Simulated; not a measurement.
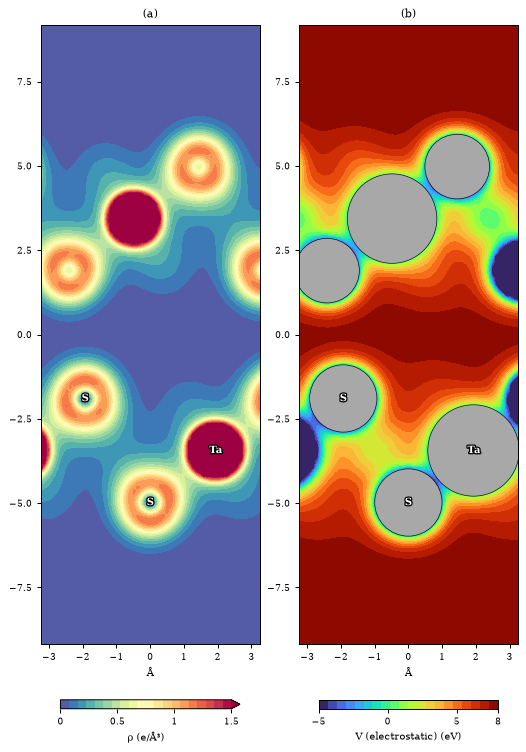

The picture shows: TaS₂ (slab). (a) valence charge density (pseudo); (b) electrostatic potential (local pseudopotential plus Hartree) felt by an electron on the (110) plane of the calculation cell, a cut from vacuum to vacuum. Grey discs cover the atomic cores in the potential map.

Method: DFT PBE+D3(BJ), scalar-relativistic, plane waves, PAW.

In a PAW calculation such maps are meaningful between the atoms, not at the nuclei.

```
CELL_PARAMETERS angstrom
3.34353 0.00000 0.00000
-1.67177 2.89559 0.00000
0.00000 0.00000 23.67024
ATOMIC_POSITIONS crystal
S 0.66667 0.33333 0.19011
Ta 0.00000 0.00000 0.25528
S 0.33333 0.66667 0.32045
S 0.33333 0.83333 0.48057
Ta 0.66667 0.50000 0.54574
S 0.00000 0.16667 0.61090
```

Q: Interpret the plot.

A:
- The section cuts through S and Ta sites.
- Atoms just off the plane (S, 0.3 Å away and Ta, 0.3 Å away) can leave unmarked features too.
- Ta–S (2.47 Å): ρ at the midpoint is about 0.53 e/Å³.
- The density dies away to nearly zero in the vacuum.
- Outside the cores the potential energy rises away from the atoms and is highest in the vacuum; its zero is arbitrary.

Q: Metal or insulator at this level of theory?

A: It is gapless in this calculation (a metal or semimetal).

Time and hardware: the PBE+D3(BJ) single point behind this (6 atoms in its input) took 98 s on one thread of Arm Neoverse N1, with a peak memory of 0.63 GiB. Launch command: `dft run input.yaml --threads 1 --pin off --max-ram 3072MiB --backend cpu --events-out ev --progress --plain --runs-dir out`. The host was shared, so the time is rough. The program was a development build.
